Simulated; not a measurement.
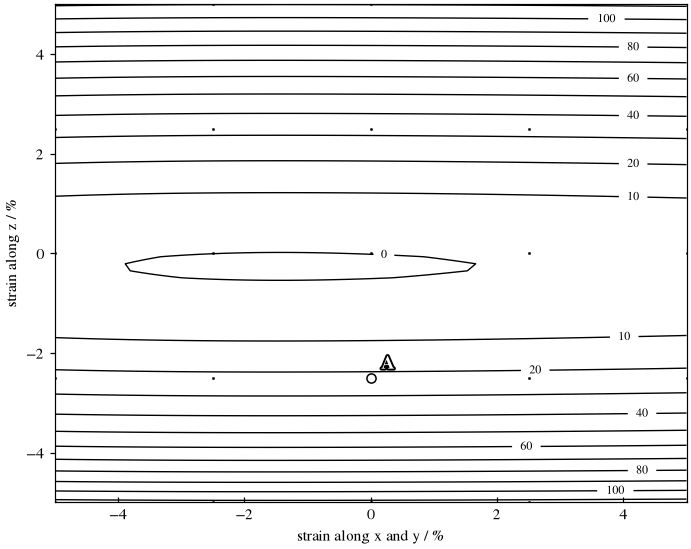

CSO (R3m, No. 160; 3 atoms in the cell). The cell is strained homogeneously, by one strain along x and y and another along z, with fractional coordinates fixed (x along [1 0 0], z along [0 0 1] of the conventional cell). Coordinates scanned: (1) strain along x and y; (2) strain along z. The scan uses a 5 × 5 grid. Points are written as (first, second). Energies: meV/atom, counted from the lowest grid point. The reference cell is the one listed in the database, not relaxed at this level. Theory: DFT PBEsol, scalar-relativistic, plane waves, PAW. Settings: cutoff 420 eV, k-mesh 6×6×6, gaussian smearing 0.05 eV, no spin polarisation.

Drawn: contour lines labelled in meV/atom, dots at the grid points, the point A. Between grid points the surface is interpolated.

Which way does the force act at A, and how strong is it?

A, at (0.0 %, −2.5 %), is not a stationary point. The computed force is nearly zero along strain along x and y and 22 meV/atom for each 1 % towards larger values of strain along z.
